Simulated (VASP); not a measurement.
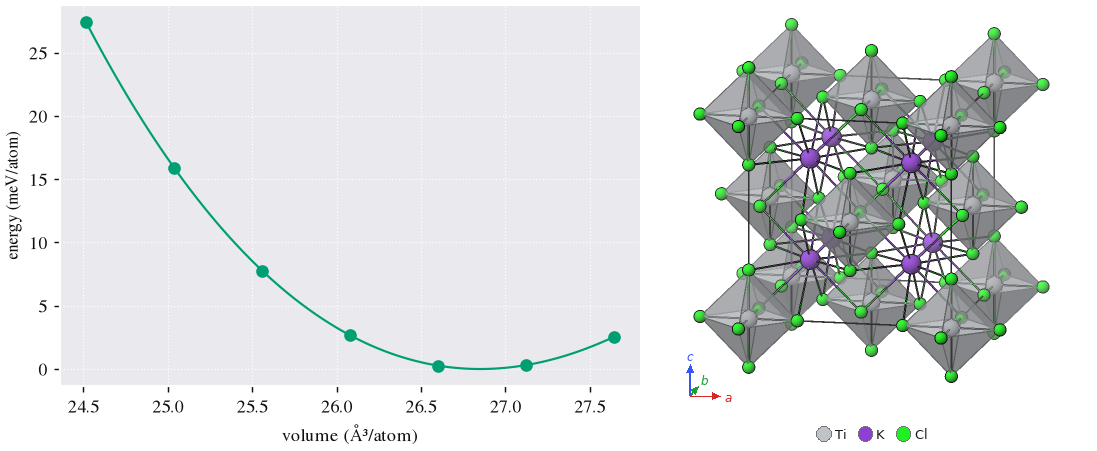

Plotted: energy against volume for K₂TiCl₆, space group Fm-3m (No. 225). The conventional cell is drawn beside the plot.

The given structure:
```yaml
crystal:
  lattice:
    - [0.00000, 4.89600, 4.89600]
    - [4.89600, 0.00000, 4.89600]
    - [4.89600, 4.89600, 0.00000]
  atoms:
    - { symbol: Ti, position: [0.00000, 0.00000, 0.00000] }
    - { symbol: K, position: [0.75000, 0.75000, 0.75000] }
    - { symbol: K, position: [0.25000, 0.25000, 0.25000] }
    - { symbol: Cl, position: [0.76000, 0.76000, 0.24000] }
    - { symbol: Cl, position: [0.24000, 0.24000, 0.76000] }
    - { symbol: Cl, position: [0.76000, 0.24000, 0.76000] }
    - { symbol: Cl, position: [0.24000, 0.76000, 0.76000] }
    - { symbol: Cl, position: [0.24000, 0.76000, 0.24000] }
    - { symbol: Cl, position: [0.76000, 0.24000, 0.24000] }
```

How it was computed, with VASP 6.6.1: plane-wave DFT, no spin polarisation; energies at scaled volumes of the given cell, shape and fractions fixed, counted from the fit's minimum, third-order Birch-Murnaghan fit. Level: PBE.

k mesh 5×5×5; occupations Fermi–Dirac; smearing width 0.05 eV; potentials VASP PAW PBE potentials, recommended; wave cutoff 520 eV.

From this curve and the settings, what does the calculation give for the pressure at the same points?

The pressure falls from 4.02 GPa at volume 24.52 Å³/atom to −1.06 GPa at 27.65 Å³/atom, and changes sign near 26.81 Å³/atom.

| volume (Å³/atom) | pressure (GPa) |
| --- | --- |
| 24.52 | 4.02 |
| 25.04 | 2.93 |
| 25.56 | 1.95 |
| 26.08 | 1.07 |
| 26.60 | 0.28 |
| 27.12 | −0.42 |
| 27.65 | −1.06 |

Caveats: shape and atomic fractions are frozen while scaling, which makes layered, chain and framework solids too stiff.

Wall-clock times with 9 atoms in the input: PBE equation of state (7 runs), 5.5 to 45 min each; PBE single point, 7.8 min. They ran on one MPI rank of AMD EPYC 7R43 (Zen 3). Launch command: `mpirun -np 1 vasp_std > vasp.out`. Each time covers all that its run computed. The hosts were shared with other jobs, which can slow a run.
